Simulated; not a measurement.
System: Al₂Cu, space group P4/mmm (No. 123).

The given structure:
```
CELL_PARAMETERS angstrom
4.08803 0.00000 0.00000
0.00000 4.08803 0.00000
0.00000 0.00000 2.85133
ATOMIC_POSITIONS crystal
Al 0.50000 0.00000 0.50000
Al 0.00000 0.50000 0.50000
Cu 0.00000 0.00000 0.00000
```

Calculation: homogeneous strain of a crystal along one Voigt pattern with engineering shear, fractional coordinates fixed, by plane-wave density functional theory with PAW datasets, free energies less that of the undisturbed cell; scalar-relativistic. Level: r2SCAN, no spin polarisation.

- wave cutoff: 500 eV
- k mesh: 12×12×16
- occupations: Gaussian
- smearing width: 0.15 eV
- k shift: (0, 0, 0) (mesh steps)
- start: relaxed
- strain pattern: (0, 0, 0, 0, 1, 0) (xx yy zz yz xz xy with engineering shear)

What does the calculation give for the energy change against strain? The strain takes the values −0.020, −0.010, 0.000, 0.005, 0.015.

The energy change is 1.34 meV/atom at strain −0.020 and 0.76 meV/atom at 0.015; the lowest computed point is at strain 0.000 (0.00 meV/atom).

```csv
strain,energy change (meV/atom)
-0.020,1.34
-0.010,0.34
0.000,0.00
0.005,0.08
0.015,0.76
```

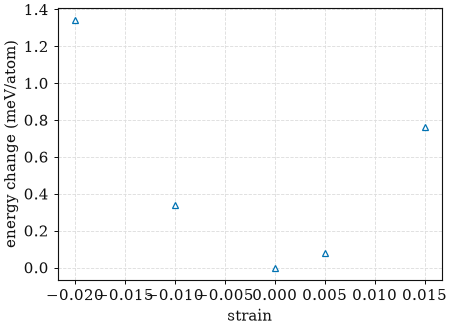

Run times: 5 of the runs behind this (r2SCAN single point; inputs of 3 atoms) took 48 s to 2.2 min of wall time each (median 2.1 min), on one thread of Intel Xeon at 2.5 GHz (Skylake/Cascade Lake). Launch command: `dft run input.yaml --threads 1 --pin off --max-ram 2560MiB --backend cpu --events-out ev --progress --plain --runs-dir out`. The hosts were shared, and the program was a development build.
